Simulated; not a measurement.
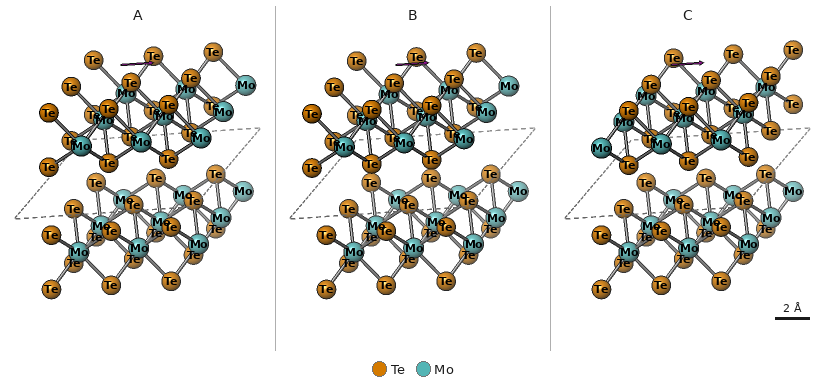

Crystalline Te2Mo (P6_3/mmc): the crystal above a cut along the (0 0 1) plane of the conventional cell (between a plane of Te below and one of Te above, 3.99 Å apart) is slid rigidly by fractions of an in-plane lattice vector 3.56 Å long (a generalised stacking fault). One cut stands in each cell, which starts 15.2 Å high; nothing is relaxed, and the dashed outline marks the cut, the arrow on top the direction of slip. Style: ball-and-stick. Shown: the layers on both sides of the cut, obliquely from above.

Theory: DFT PBE, scalar-relativistic, plane waves, PAW. (plane-wave cutoff 420 eV; k-point mesh 9 × 9 × 2; occupations gaussian; smearing width 0.05 eV; no spin polarisation). Energies (free energies at the smearing named) are counted from the relaxed crystal.

**Rank the frames from lowest to highest energy.**

Lowest first: C (the slip 0.00, 0.0 mJ/m²), B (the slip 0.30, 27.5 mJ/m²), A (the slip 0.50, 42.5 mJ/m²). Over the whole scan: the curve starts and ends at zero, since a full lattice vector restores the crystal. Its highest computed point is 42.5 mJ/m² at slip 0.50, which the unstable stacking-fault energy of this rigid path equals or slightly exceeds. No local minimum shows among the points, so there is no metastable fault on this line. The path is symmetric about half-way. Relaxation across the fault would lower the values.

Limits of the set-up: without a dispersion correction the spacing of layers or molecules that only dispersion holds together is unreliable.

Timing: 6 of the runs behind this (PBE single point; inputs of 6 atoms) took 5.7 to 29 s of wall time each (median 20 s), on 2 threads of Arm Neoverse V2. Launch command: `dft run input.yaml --threads 2 --pin off --max-ram 5120MiB --backend cpu --events-out ev --progress --plain --runs-dir out`. The hosts were shared with other jobs. The program was a development build.
